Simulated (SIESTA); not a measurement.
**A series of single points on RhH**

System: RhH (Fm-3m, 2 atoms in the cell).
Method: Kohn-Sham DFT of a periodic cell, PBE, PseudoDojo 0.4 standard, converted to PSML, no spin polarisation (SIESTA 5.4.2).

The 7 runs differ only in the geometry, by an even scaling of the cell at fixed fractional positions. The structure derives from a Materials Project entry.

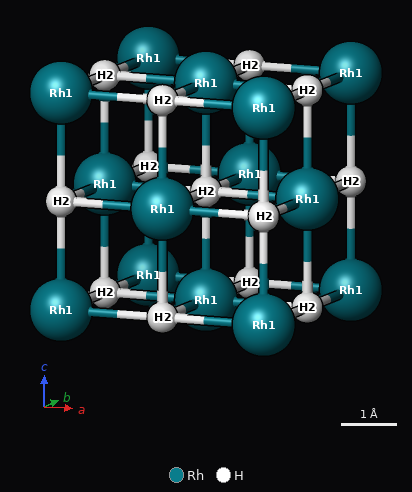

Figure 1. The structure of run 4 (ball-and-stick view of the cell 4 times as large as that of the calculation, set on its symmetry axes, seen slightly off an axis; atoms are numbered from 1 in the order of the input).

## Input of run 4
```
SystemName                      HRh
SystemLabel                     HRh
NumberOfSpecies                 2
NumberOfAtoms                   2
%block ChemicalSpeciesLabel
  1  45 Rh
  2   1 H
%endblock ChemicalSpeciesLabel

LatticeConstant                 1.0 Ang
%block LatticeVectors
     0.0000000000     2.0124788818     2.0124788818
     2.0124788818     0.0000000000     2.0124788818
     2.0124788818     2.0124788818     0.0000000000
%endblock LatticeVectors
AtomicCoordinatesFormat         Fractional
%block AtomicCoordinatesAndAtomicSpecies
     0.0000000000     0.0000000000     0.0000000000  1  Rh
     0.5000000000     0.5000000000     0.5000000000  2  H
%endblock AtomicCoordinatesAndAtomicSpecies

%block kgrid.MonkhorstPack
   11   0   0  0.0
    0  11   0  0.0
    0   0  11  0.0
%endblock kgrid.MonkhorstPack
XC.Functional                   GGA
XC.Authors                      PBE
PAO.BasisSize                   DZP
PAO.EnergyShift                 0.002 Ry
Mesh.Cutoff                     800 Ry
OccupationFunction              FD
ElectronicTemperature           0.05 eV
MaxSCFIterations                120
SCF.MustConverge                false
SCF.Mixer.Method                Pulay
SCF.Mixer.Weight                0.25
SCF.Mixer.History               8
SCF.DM.Tolerance                5.0e-05
SCF.H.Tolerance                 1.0e-03 eV
WriteForces                     true
Charge.Mulliken                 end
```

Command:
```bash
siesta HRh.fdf > HRh.out 2>&1
```

Run 3 differs from it as follows:
```diff
-     0.0000000000     2.0124788818     2.0124788818
-     2.0124788818     0.0000000000     2.0124788818
-     2.0124788818     2.0124788818     0.0000000000
+     0.0000000000     1.9989719052     1.9989719052
+     1.9989719052     0.0000000000     1.9989719052
+     1.9989719052     1.9989719052     0.0000000000
```

## Results, with one run withheld

| run | volume per atom (Å³) | free energy per atom, from the lowest run given (meV) | pressure (GPa) |
| --- | --- | --- | --- |
| 1 | 7.662 | 42.55 | 22.62 |
| 2 | 7.825 | 22.99 | 16.04 |
| 3 | 7.988 | ? | ? |
| 4 | 8.151 | 2.16 | 4.71 |
| 5 | 8.314 | 0.00 | −0.29 |
| 6 | 8.477 | 2.50 | −4.31 |
| 7 | 8.640 | 8.79 | −8.07 |

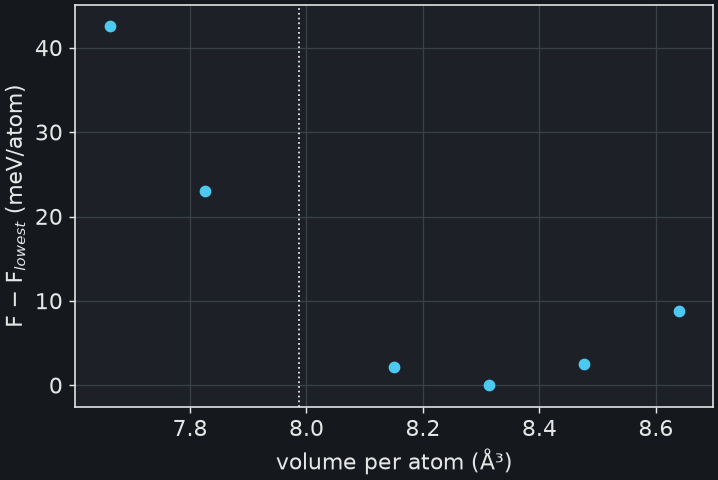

Figure 2. Free energy per atom of the runs given; the dotted line marks run 3.

What should run 3 give?

A cubic polynomial in V^(−2/3) (the Birch–Murnaghan form), fitted to the 6 runs given, misses them by at most 0.13 meV per atom. With x = V^(−2/3) − 0.24660 Å⁻², it reads F = 1.8547 + 1300.1 x + 2.3048e+05 x² + 3.6035e+05 x³ (meV per atom). At run 3 it gives 9.69 meV per atom, and the run itself gives 9.66. The slope of the fit gives a pressure −dF/dV of 10.03 GPa there, and the run prints 10.17 GPa. The two needn't agree exactly: the fit is approximate, and the printed stress carries an error of its own. The fit has its minimum at 8.309 Å³ per atom, where V d²F/dV² gives 232 GPa: the bulk modulus at this level, since symmetry fixes the shape and the positions.

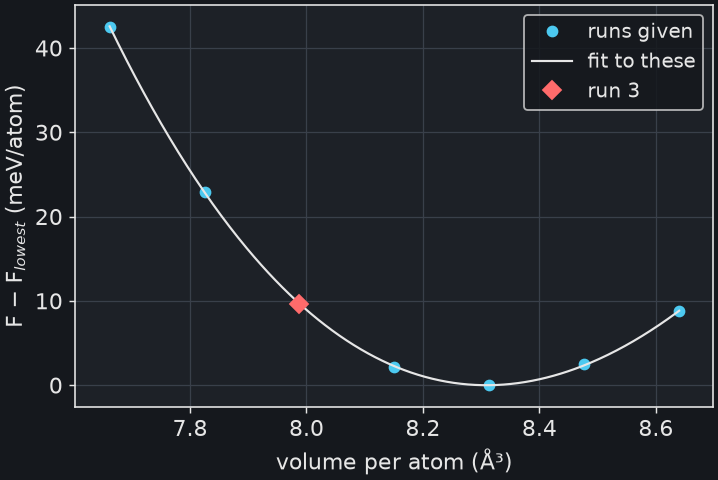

Figure 3. The fit and the withheld run.

## Some lines of the output (run 3)
```
[...]
outcell: Cell volume (Ang**3)        :     15.9753
stepf: Fermi-Dirac step function
siesta: Etot    =     -3205.660512
siesta: FreeEng =     -3205.676095
        iscf     Eharris(eV)        E_KS(eV)     FreeEng(eV)     dDmax    Ef(eV) dHmax(eV)
siesta: E_KS(eV) =            -3207.0115
siesta: E_KS - E_eggbox =     -3207.0115
siesta: Etot    =     -3207.011503
siesta: FreeEng =     -3207.030278
siesta:         Fermi =      -5.325214
siesta: Cell volume =         15.975338 Ang**3
    Orbital volume contribution        =           1.940916 eV
```

Notes: Points of doubt noted for this run: mulliken charges of long orbitals. With a small basis of atomic orbitals these values can differ much from converged plane-wave results.

Time and hardware: 7 timed runs behind this (PBE single point; inputs of 2 atoms) took 40 to 62 s of wall time each (median 44 s), on one thread of Arm Neoverse V2. The hosts were shared, so the times are rough.
